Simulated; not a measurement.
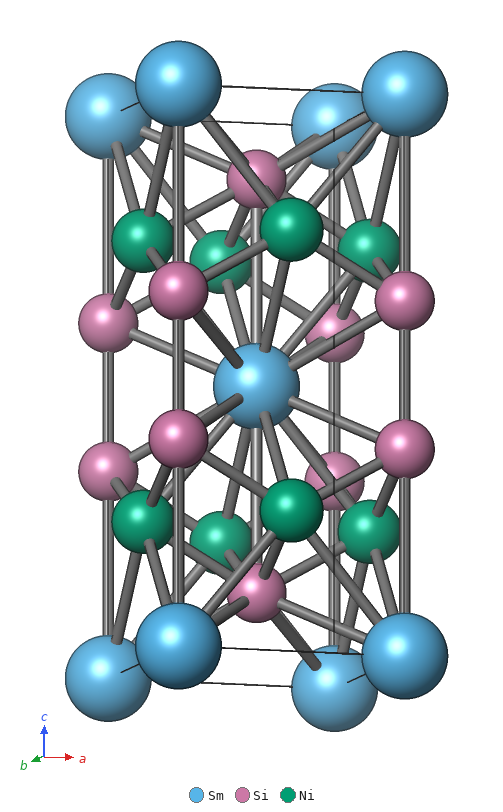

A ball-and-stick rendering, viewed from a general direction. Lines trace the edges of the conventional unit cell.

Unit-cell dimensions: a = 3.997 Å, b = 3.997 Å, c = 9.577 Å, α = 90.00°, β = 90.00°, γ = 90.00°.

> What ratio of elements does the structure have?

SmSi2Ni2. The cell holds 2 Sm, 4 Si, 4 Ni, counting shared atoms by their share.

> What lattice type does the structure have?

Body-centred tetragonal.

> What space-group symmetry does the structure have?

I4/mmm (No. 139), with Sm on 2a, Si on 4e and Ni on 4d.

> Which known structure type is this?

ThCr₂Si₂ type.

Provenance: a structure as deposited in the Crystallography Open Database. Earlier steps of the study may have refined or changed the cell and positions. It was set up as input for a calculation with the program.

Run time: the run behind this (5 atoms in its input) lasted 6.4 min of wall time on 2 threads (processor not recorded). The program was a development build.
